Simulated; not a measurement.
**Run report: Ta2N, geometry relaxation (part 2 of 2)**

The same run, continued: Ta2N (9 atoms in the cell); DFT PBEsol, scalar-relativistic, plane waves, PAW, no spin polarisation; cutoff 420 eV, 12×12×8 k-mesh, Gaussian smearing of 0.1 eV. The structure derives from a Materials Project entry. It belongs to a series of runs on one base structure; here: volume × 0.97, shape and atoms relaxed.

Geometry of the input (Å; fractional positions):
```
5.2109  0.0000  0.0000
-2.6055  4.5128  0.0000
0.0000  0.0000  4.8630
Ta 0.6668  0.6668  0.7528
Ta 0.0000  0.3332  0.7528
Ta 0.3332  0.0000  0.7528
Ta 0.3332  0.3332  0.2472
Ta -0.0000  0.6668  0.2472
Ta 0.6668  0.0000  0.2472
N  0.6667  0.3333  0.5000
N  0.3333  0.6667  0.5000
N  0.0000  0.0000  0.0000
```

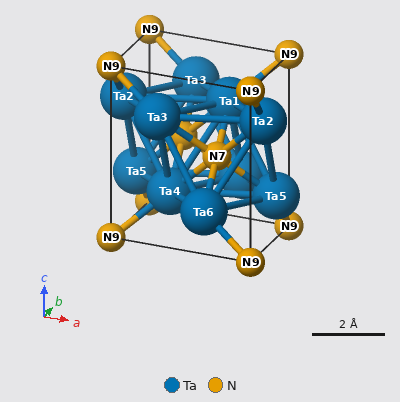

The geometry at step 3 of the log (ball-and-stick view of the cell of the calculation, seen slightly off an axis; atoms are numbered from 1 in the order of the input).

Output, continued:
```
--- Per-component energies (eV) ---
  E_band       = -419.074092
  E_kinetic    = 2613.969896
  E_local      = -3478.809680  (includes V_loc(G=0)·N_el)
  E_nonlocal   = 242.432966
  E_hartree    = 1210.869425
  E_xc         = -1490.431278
  E_vxc        = -1463.903889  (∫ρ·V_xc dr)
  E_paw        = -50006.832699  (= ΣΔE_a)
  E_vpaw       = -754.503424  (= ΣTr[D̂ρ^β])
  E_aug_tail   = 0.001282  (compensation charges beyond the density's cutoff)
  E_ewald      = -9076.387342
  E_core_change = 1.366175  (= ΣΔE_core)
  E_smearing   = -0.012868  (= −TS)
  E_closure    = -0.000000  (closes the sum)
  Σ components = -59983.834122   (vs F -59983.834122, Δ=0.00e0)
--- Forces (eV/Å), atoms counted from 1 ---
  atom   1  Ta     0.00026335     0.00045614     0.00126031
  atom   2  Ta     0.00026335    -0.00045614     0.00126031
  atom   3  Ta    -0.00052670     0.00000000     0.00126031
  atom   4  Ta    -0.00026335    -0.00045614    -0.00126031
  atom   5  Ta    -0.00026335     0.00045614    -0.00126031
  atom   6  Ta     0.00052670    -0.00000000    -0.00126031
  atom   7  N      0.00000000    -0.00000000    -0.00000000
  atom   8  N      0.00000000     0.00000000     0.00000000
  atom   9  N      0.00000000     0.00000000    -0.00000000
  max |Σ_I F_I| component: 1.86e-17 eV/Å
--- Stress (GPa, compression-positive) ---
        9.815195      -0.000000       0.000000
       -0.000000       9.815195      -0.000000
        0.000000      -0.000000       9.789086
  P = ⅓ Tr σ = 9.8065 GPa (98.065 kbar)
--- Band table (eV; the first three rows and the last of 131) ---
  k-point 0: bands = ["-47.4647", "-47.3710", "-47.3531", "-47.3531", "-47.3530", "-47.3530", "-14.9318", "-14.4880", "-14.2825", "-14.2825", "-14.2604", "-14.2604", "-14.2292", "-14.1141", "-14.0826", "-13.9685", "-13.9685", "-13.9432", "-13.9432", "-13.6477", "-13.6477", "-13.5264", "-13.5264", "-13.4783", "2.7047", "4.2444", "4.9729", "11.8795", "13.3362", "13.3362", "13.5731", "13.5731", "14.2838", "14.2838", "14.3824", "14.6118", "14.7194", "17.4515", "18.0126", "18.0126", "18.7028", "18.7028", "19.1307", "19.8693", "20.2578", "20.2578", "20.3726", "20.6298", "20.6298", "21.5121", "21.5121", "22.6121", "22.6121", "23.8500", "23.9981", "24.5411"]
  k-point 1: bands = ["-47.4612", "-47.3746", "-47.3536", "-47.3536", "-47.3525", "-47.3525", "-14.8959", "-14.4738", "-14.3891", "-14.3891", "-14.2111", "-14.1901", "-14.1901", "-14.1367", "-14.0981", "-14.0135", "-14.0135", "-13.8657", "-13.8657", "-13.6387", "-13.6387", "-13.5270", "-13.5270", "-13.5190", "2.7922", "4.2525", "4.8885", "11.9365", "12.8565", "12.8565", "13.9494", "13.9494", "14.2059", "14.3610", "14.3611", "14.3611", "15.2265", "17.5392", "18.0983", "18.0983", "18.6934", "18.6934", "19.0602", "19.7495", "20.0035", "20.0035", "20.3501", "20.8567", "20.8567", "21.7514", "21.7514", "22.5322", "22.5322", "23.4067", "24.0463", "24.4220"]
  k-point 2: bands = ["-47.4511", "-47.3847", "-47.3540", "-47.3540", "-47.3521", "-47.3521", "-14.7946", "-14.4924", "-14.4924", "-14.4335", "-14.2163", "-14.2163", "-14.2136", "-14.1475", "-14.1415", "-13.9679", "-13.9679", "-13.7940", "-13.7940", "-13.6292", "-13.6175", "-13.6175", "-13.5252", "-13.5252", "3.0395", "4.2721", "4.6486", "12.0934", "12.3727", "12.3727", "13.8140", "13.9607", "13.9607", "14.3101", "14.7740", "14.7740", "15.9255", "17.7744", "18.2722", "18.2722", "18.7251", "18.7251", "18.9069", "19.4288", "19.6656", "19.6656", "20.1304", "21.1931", "21.1931", "22.2572", "22.2572", "22.4936", "22.4936", "22.6113", "23.9624", "23.9624"]
  k-point 130: bands = ["-47.4000", "-47.4000", "-47.3992", "-47.3502", "-47.3495", "-47.3495", "-14.6314", "-14.6314", "-14.5505", "-14.3033", "-14.2072", "-14.2072", "-14.1795", "-14.1795", "-14.1528", "-13.9219", "-13.8456", "-13.8456", "-13.8029", "-13.8029", "-13.7000", "-13.5810", "-13.5273", "-13.5273", "3.9750", "3.9750", "4.0337", "12.0738", "12.3053", "12.3053", "13.8658", "13.8658", "14.4406", "14.6032", "14.8659", "14.8659", "16.4342", "16.7968", "16.7968", "17.2010", "17.7632", "17.7632", "18.8770", "18.8770", "19.2384", "20.8265", "20.8265", "21.5347", "22.5623", "23.0112", "23.0112", "23.4665", "23.4665", "23.5299", "24.3840", "24.3840"]
--- Relaxed structure (3 steps of the walk, 2 accepted, 1 SCFs on fresh bases) ---
  F+E_penalty+E_count = -59983.83412241 eV   max|allowed force component| = 1.260e-3 eV/Å   (the final SCF, on the basis selected at the relaxed cell)
  cell:  # Å, volume = 114.3568 Å³
    - [5.208888301800569, -2.885617157726507e-11, 6.518665294334813e-20]
    - [-2.6044441508752945, 4.5110295948493055, 4.1713837036104666e-31]
    - [6.08339924601733e-20, 3.5122521922760875e-20, 4.866773430232384]
  atoms:
    - { symbol: Ta, position: [0.6665139579623574, 0.6665139579623574, 0.7532025364992219] }
    - { symbol: Ta, position: [-1.1728751516400224e-20, 0.33348604203764254, 0.7532025364992219] }
    - { symbol: Ta, position: [0.3334860420376425, 7.681680156243961e-22, 0.7532025364992219] }
    - { symbol: Ta, position: [0.33348604203764254, 0.33348604203764254, 0.24679746350077805] }
    - { symbol: Ta, position: [-3.8430913121088114e-21, 0.6665139579623575, 0.24679746350077805] }
    - { symbol: Ta, position: [0.6665139579623575, 2.817439927903069e-21, 0.24679746350077805] }
    - { symbol: N, position: [0.6666666666666667, 0.3333333333333333, 0.49999999999999994] }
    - { symbol: N, position: [0.3333333333333333, 0.6666666666666666, 0.49999999999999994] }
    - { symbol: N, position: [-8.350861070360665e-21, 1.7928046568195968e-21, 0.0] }
```

Trajectory as extended XYZ (Å, eV, eV/Å), 4 frames, from step=1 to step=4:
```
9
Lattice="5.2109 0.0000 0.0000 -2.6055 4.5128 0.0000 0.0000 0.0000 4.8630" Properties=species:S:1:pos:R:3:forces:R:3 step=1 energy=-59983.83362 pressure_GPa=9.85
Ta    1.7373    3.0091    3.6608   -0.0092  -0.0159   0.0559
Ta   -0.8681    1.5036    3.6608   -0.0092   0.0159   0.0559
Ta    1.7363    0.0000    3.6608    0.0184   0.0000   0.0559
Ta    0.8681    1.5036    1.2022    0.0092   0.0159  -0.0559
Ta   -1.7373    3.0091    1.2022    0.0092  -0.0159  -0.0559
Ta    3.4747    0.0000    1.2022   -0.0184   0.0000  -0.0559
N     2.6055    1.5043    2.4315    0.0000   0.0000   0.0000
N     0.0000    3.0085    2.4315    0.0000   0.0000   0.0000
N     0.0000    0.0000    0.0000    0.0000   0.0000   0.0000
9
Lattice="5.2077 0.0000 0.0000 -2.6038 4.5100 0.0000 0.0000 0.0000 4.8691" Properties=species:S:1:pos:R:3:forces:R:3 step=2 energy=-59983.83280 pressure_GPa=9.74 accepted=F
Ta    1.7341    3.0036    3.6709    0.0194   0.0336  -0.0941
Ta   -0.8697    1.5064    3.6709    0.0194  -0.0336  -0.0941
Ta    1.7394    0.0000    3.6709   -0.0388   0.0000  -0.0941
Ta    0.8697    1.5064    1.1982   -0.0194  -0.0336   0.0941
Ta   -1.7341    3.0036    1.1982   -0.0194   0.0336   0.0941
Ta    3.4682    0.0000    1.1982    0.0388   0.0000   0.0941
N     2.6038    1.5033    2.4345    0.0000   0.0000   0.0000
N     0.0000    3.0066    2.4345    0.0000   0.0000   0.0000
N     0.0000    0.0000    0.0000    0.0000   0.0000   0.0000
9
Lattice="5.2089 0.0000 0.0000 -2.6044 4.5110 0.0000 0.0000 0.0000 4.8668" Properties=species:S:1:pos:R:3:forces:R:3 step=3 energy=-59983.83411 pressure_GPa=9.81
Ta    1.7359    3.0067    3.6657    0.0003   0.0005   0.0013
Ta   -0.8685    1.5044    3.6657    0.0003  -0.0005   0.0013
Ta    1.7371    0.0000    3.6657   -0.0005   0.0000   0.0013
Ta    0.8685    1.5044    1.2011   -0.0003  -0.0005  -0.0013
Ta   -1.7359    3.0067    1.2011   -0.0003   0.0005  -0.0013
Ta    3.4718    0.0000    1.2011    0.0005   0.0000  -0.0013
N     2.6044    1.5037    2.4334    0.0000   0.0000   0.0000
N     0.0000    3.0074    2.4334    0.0000   0.0000   0.0000
N     0.0000    0.0000    0.0000    0.0000   0.0000   0.0000
9
Lattice="5.2089 0.0000 0.0000 -2.6044 4.5110 0.0000 0.0000 0.0000 4.8668" Properties=species:S:1:pos:R:3:forces:R:3 step=4 energy=-59983.83412 pressure_GPa=9.81
Ta    1.7359    3.0067    3.6657    0.0003   0.0005   0.0013
Ta   -0.8685    1.5044    3.6657    0.0003  -0.0005   0.0013
Ta    1.7371    0.0000    3.6657   -0.0005   0.0000   0.0013
Ta    0.8685    1.5044    1.2011   -0.0003  -0.0005  -0.0013
Ta   -1.7359    3.0067    1.2011   -0.0003   0.0005  -0.0013
Ta    3.4718    0.0000    1.2011    0.0005   0.0000  -0.0013
N     2.6044    1.5037    2.4334    0.0000   0.0000   0.0000
N     0.0000    3.0074    2.4334    0.0000   0.0000   0.0000
N     0.0000    0.0000    0.0000    0.0000   0.0000   0.0000
```

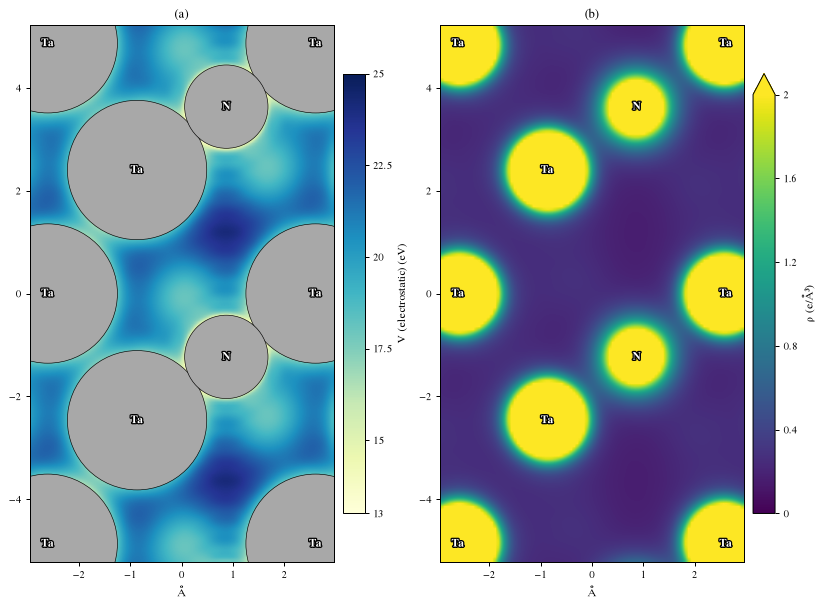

(a) electrostatic potential energy of an electron; (b) valence charge density (pseudo) on the (100) plane of the conventional cell. Grey discs, where drawn, cover atomic cores. The section cuts through Ta and N sites. Ta–N (2.13 Å): the density is about 0.66 e/Å³ at the midpoint. Ta–Ta (2.96 Å): ρ is about 0.27 e/Å³ halfway. Ta–Ta (3.02 Å): ρ at the midpoint is about 0.27 e/Å³. Away from the nuclei the density in this plane falls to 0.17 e/Å³ at its lowest. Outside the cores the potential energy rises away from the atoms and is highest about 2.1 Å from the nearest atoms; outside the discs it spans about 11 eV, and its zero is arbitrary. The plotted fields are those of the smooth pseudo-waves, so they aren't physical inside the PAW spheres.

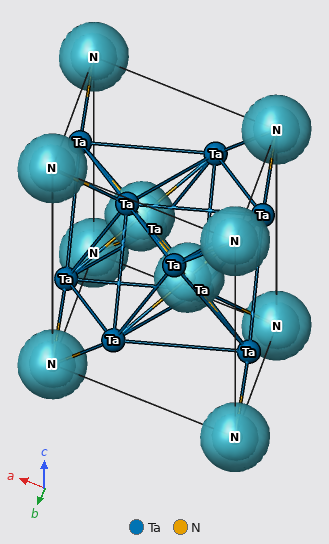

Isosurface of the electron localisation function at 0.75 (cyan), seen at an oblique angle. Core shells and regions of very low density are left out. Sticks mark near contacts. The outline is the cell set on symmetry axes. Profiles from the grid: Ta–N (2.11 Å): the ELF peaks at about 0.80 in the valence shell of N, 0.6 Å from its nucleus, and drops to about 0.20 between the two atoms (a polar contact without a shared pair, in a metal). Ta–Ta (2.96 Å): the ELF is about 0.40 at the midpoint (no localised pair between them).

Run time: a run of the PBEsol fixed-volume relaxation behind this (9 atoms in its input) took 2.3 min on 2 threads of Arm Neoverse V1, with a peak memory of 0.83 GiB. Command: `dft run input.yaml --threads 2 --pin off --max-ram 5120MiB --backend cpu --events-out ev --progress --plain --runs-dir out`. The host was shared with other jobs. The program was a development build.
